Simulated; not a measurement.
SnF$_{4}$. A set of calculations on one system.

Space group I4/mmm; not relaxed (largest force 0.6 eV/Å); the calculation finds a residual pressure of about 8 GPa at this fixed cell.

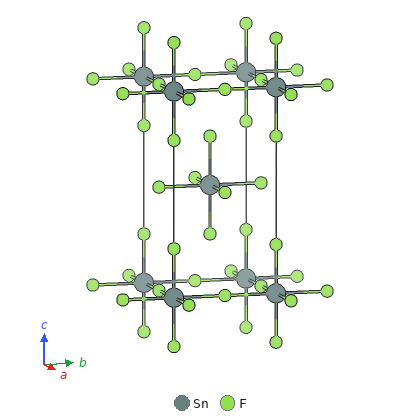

The conventional cell.

Input

```
crystal:
  lattice:
    - [4.05, 0.0, 0.0]
    - [0.0, 4.05, 0.0]
    - [-2.025, -2.025, 3.965]
  atoms:
    - { symbol: Sn, position: [0.0, 0.0, 0.0] }
    - { symbol: F, position: [0.237, 0.237, 0.474] }
    - { symbol: F, position: [0.763, 0.763, 0.526] }
    - { symbol: F, position: [0.0, 0.5, 0.0] }
    - { symbol: F, position: [0.5, 0.0, 0.0] }
basis:
  ecutwfc: 420
  fft_grid_basis: typed
kpoints:
  mp_grid: { grid: [8, 8, 8] }
hamiltonian:
  xc: pbe
  pseudopotentials: { kind: paw }
scf:
  occupations: { method: gaussian, width: 0.05 }
output:
  forces: true
  stress: true
  eigenvalues: true
  bader: true
  write_density: true
  volumetric_format: npy
  elf: true
```

Command:

```sh
dft run input.yaml --threads 2 --pin off --max-ram 4096MiB --backend cpu --events-out ev --progress --plain --runs-dir out
```

The picture shows the conventional cell (a = 4.05 Å, b = 4.05 Å, c = 7.93 Å, α = 90.00°, β = 90.00°, γ = 90.00°).

All numbers below come from an electronic-structure code, DFT PBE, scalar-relativistic, plane waves, PAW.

Core electrons are frozen (PAW), so the maps are meaningful between the atoms, not at the nuclei.

## 1. Bonding charge

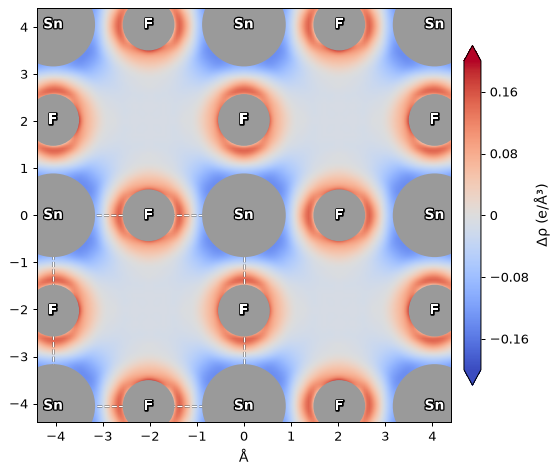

Deformation density (self-consistent density less superposed neutral spherical atoms): a map on the (001) plane of the conventional cell, with grey discs over the atomic cores. Cores are masked to 0.9 Å (Sn) and 0.6 Å (F).

> Read the map: where is density gained and where lost?

F–Sn (1.88 Å): Δρ is +0.02 e/Å³ at the midpoint (close to a masked core, so read it with care) (this contact isn't in the plane drawn).
- Over the whole cell, outside the masked cores, the largest gain, 0.22 e/Å³, lies 0.7 Å from a fluorine nucleus and 1.2 Å from a tin one, and the largest loss lies at the edge of the masked core of Sn.
- The rearranged charge, half the integral of |Δρ|, is about 0.26 e an atom.
- Bader charges: Sn +2.78 and F −0.69 e.

## 2. Moving an atom

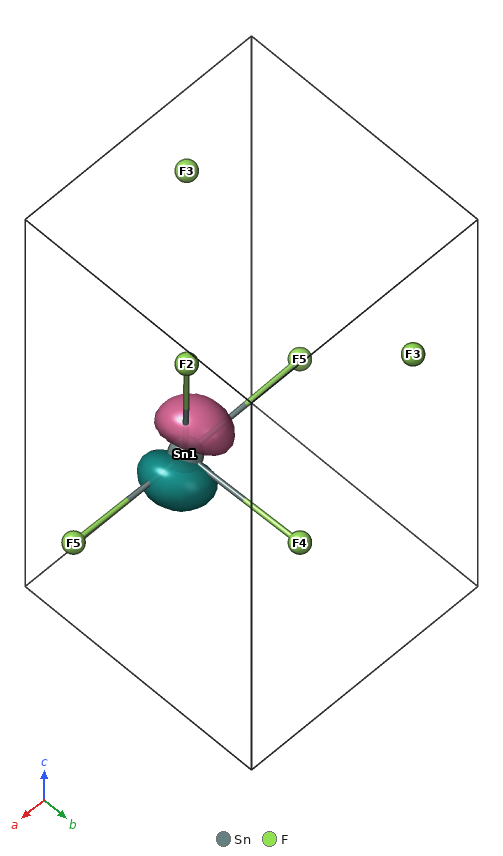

SnF$_{4}$: one atom of the 5-atom cell (and its periodic copies) was moved a little. Density after less density before, teal at +0.4 and pink at −0.4 e/Å³, seen along [111]; cell a = 4.05 Å, b = 4.05 Å, c = 4.89 Å, α = 114.46°, β = 114.46°, γ = 90.00°. The lobes lie largely inside the PAW sphere, where the density is a smoothed one.

Not relaxed before the move (largest force component 0.6 eV/Å).

> Which atom moved, and which way?

Sn1 moved towards the teal lobe, downwards in the picture. In the run the shift was 0.05 Å roughly along [1 0 −1] in the axes of the cell drawn.

> How much does the computed force on the atom change?

The force on it changes by 1.45 eV/Å along the move, against it: a stiffness of about 29 eV/Å² for this sublattice shift.

## 3. Change of volume

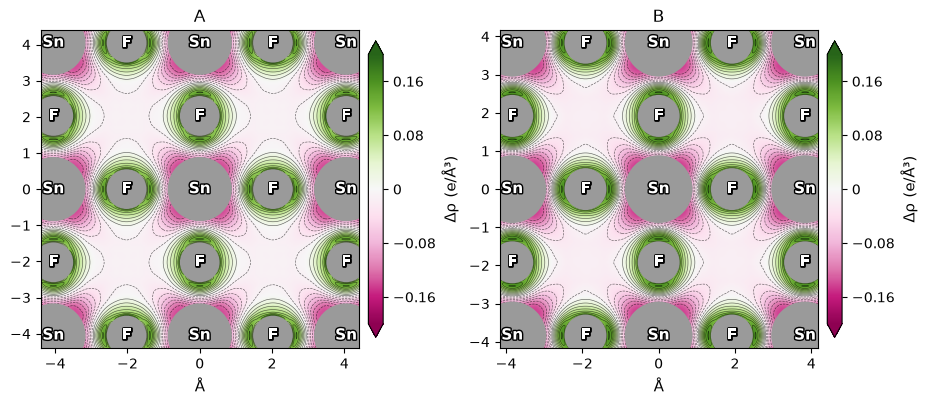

SnF$_{4}$: deformation density on the (001) plane of the conventional cell at two volumes, with the same fractional coordinates and one colour scale. Grey discs cover the cores.

> How do the two volumes compare, and how does the bonding charge respond?

A is the larger cell: B has 85 % of the volume of A. The pressure is 8 GPa in A and 43 GPa in B. Bader charges in A: Sn +2.78 and F −0.69 e; in B: Sn +2.87 and F −0.72 e. The rearranged charge is 0.26 e an atom in A and 0.26 e in B. The scaled cell isn't relaxed: forces reach 4.5 eV/Å.

## 4. Doping

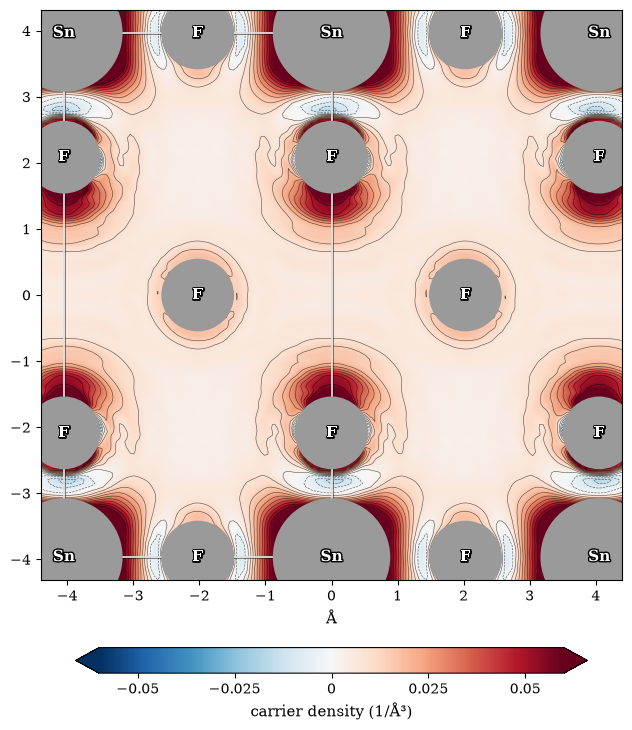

Where the extra electron sits when 0.2 electron is added to the 5-atom cell of the calculation (uniform compensating background, atoms fixed); the change of density for each carrier, counted positive where the carrier is: a map on the (100) plane of the conventional cell, with grey discs over the atomic cores. Cores are masked to 0.9 Å (Sn) and 0.6 Å (F).

> On which atoms does the carrier sit?

Summed over atomic cells sized by the Bader volumes, the added electron divides as F about 75 % and Sn about 25 %; the most favoured element is Sn, which fills 15 % of the volume. Over the whole cell, outside the cores, it is densest at the edge of the masked core of F. The counter-flow of charge adds up to under 0.1 e for each carrier. These are shares of the net change, screening included; the states that take the carrier can be more concentrated.

## 5. Putting it together

Charge passes from Sn (Pauling electronegativity 1.96) to F (3.98), the direction that the scale predicts; the Bader charges fall short of whole formal charges, as they usually do. The two pressures give a mean stiffness −ΔP/Δln V of about 215 GPa over this range, with the atoms held at their fractional positions.

Run times: 36 s (base cell), 76 s (moved atom), 34 s (scaled cell) and 34 s (electron), on 2 threads of Arm Neoverse N1 (shared host).
